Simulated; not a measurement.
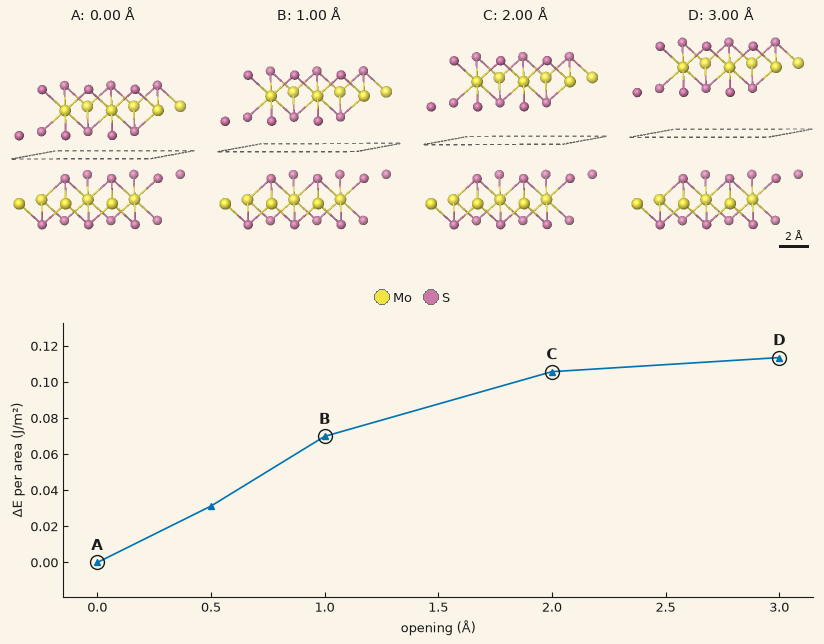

A scan of solid MoS$_{2}$ (R-3m): the crystal is pulled apart rigidly along the normal of the (0 0 1) plane of the conventional cell, at a cut between a plane of S below and one of S above, 3.18 Å apart. One cut stands in each cell, which starts 18.9 Å high; nothing is relaxed, and the dashed outline marks the cut. The lettered frames are marked on the plot. Style: ball-and-stick. Shown: the layers on both sides of the cut, from the side, nearly along the cut plane.

Level of theory: DFT r2SCAN, scalar-relativistic, plane waves, PAW. (plane-wave cutoff 500 eV; k-point mesh 17 × 17 × 3; occupations gaussian; smearing width 0.15 eV; no spin polarisation). Energies (free energies at the smearing named) are counted from the relaxed crystal.

Describe the profile.

Answer. At the widest opening, 3.00 Å, the energy has risen by 0.114 J/m², and it is still rising, so the work of separation is somewhat larger. The steepest rise lies between 0.50 Å and 1.00 Å, with a mean traction of about 0.77 GPa.

Limits of the set-up: without a dispersion correction the spacing of layers or molecules that only dispersion holds together is unreliable.

Time and hardware: 5 of the runs behind this (r2SCAN single point; inputs of 9 atoms) needed 93 s to 2.5 min of wall time each (median 2.2 min), on 2 threads of AMD EPYC (Zen 3). Launch command: `dft run input.yaml --threads 2 --pin off --max-ram 5120MiB --backend cpu --events-out ev --progress --plain --runs-dir out`. The hosts were shared with other jobs. The program was a development build.
